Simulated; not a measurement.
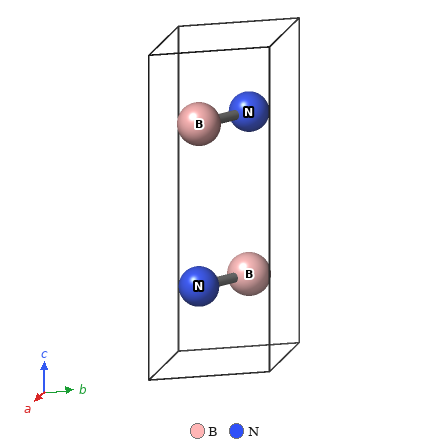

System: BN, space group P6_3/mmc (No. 194). The picture shows the cell.

Structure:
```yaml
crystal:
  lattice:
    - [2.50399, 0.00000, 0.00000]
    - [-1.25200, 2.16852, 0.00000]
    - [0.00000, 0.00000, 6.66120]
  atoms:
    - { symbol: B, position: [0.33333, 0.66667, 0.25000] }
    - { symbol: B, position: [0.66667, 0.33333, 0.75000] }
    - { symbol: N, position: [0.33333, 0.66667, 0.75000] }
    - { symbol: N, position: [0.66667, 0.33333, 0.25000] }
```

Displacement pattern for amplitude 1 (x, y, z for each atom, in the order of the cell):
```tsv
atom	x	y	z
B1	0.71	0.71	0.00
B2	-0.71	-0.71	0.00
N3	-0.71	-0.71	0.00
N4	0.71	0.71	0.00
```

Computed with an electronic-structure code: a normal mode of the cell frozen into a crystal at growing amplitude, by plane-wave density functional theory with PAW datasets, free energies less that of the undisturbed cell; scalar-relativistic. Level: r2SCAN, no spin polarisation.

- wave cutoff: 500 eV
- k mesh: 12×12×4
- occupations: Gaussian
- smearing width: 0.05 eV
- k shift: (0, 0, 0) (mesh steps)
- start: as given

Predict the energy change against mode amplitude. The mode amplitude takes the values −0.120, −0.090, −0.060, −0.030, 0.000, 0.030, 0.060, 0.090, 0.105, 0.120 Å.

The energy change is 2.6 meV/cell at mode amplitude −0.120 Å and 3.2 meV/cell at 0.120 Å; the lowest computed point is at mode amplitude 0.000 Å (0.0 meV/cell). The harmonic force constant k (E = k x²/2 near the start) is 0.412 eV/Å². The phonon wavenumber is 47.7 cm⁻¹.

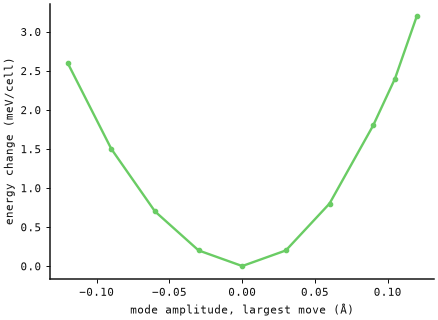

Keep in mind: reference crystal is not relaxed.

Cost: 10 of the runs behind this (r2SCAN single point; inputs of 4 atoms) took 3.8 to 8.9 s of wall time each (median 4.7 s), on 1 to 2 threads of Intel Xeon at 2.5 GHz (Skylake/Cascade Lake) or virtual AMD Turin (Zen 5). Launch command of the longest: `dft run input.yaml --threads 1 --pin off --max-ram 2560MiB --backend cpu --events-out ev --progress --plain --runs-dir out`. The hosts were shared, and the program was a development build.
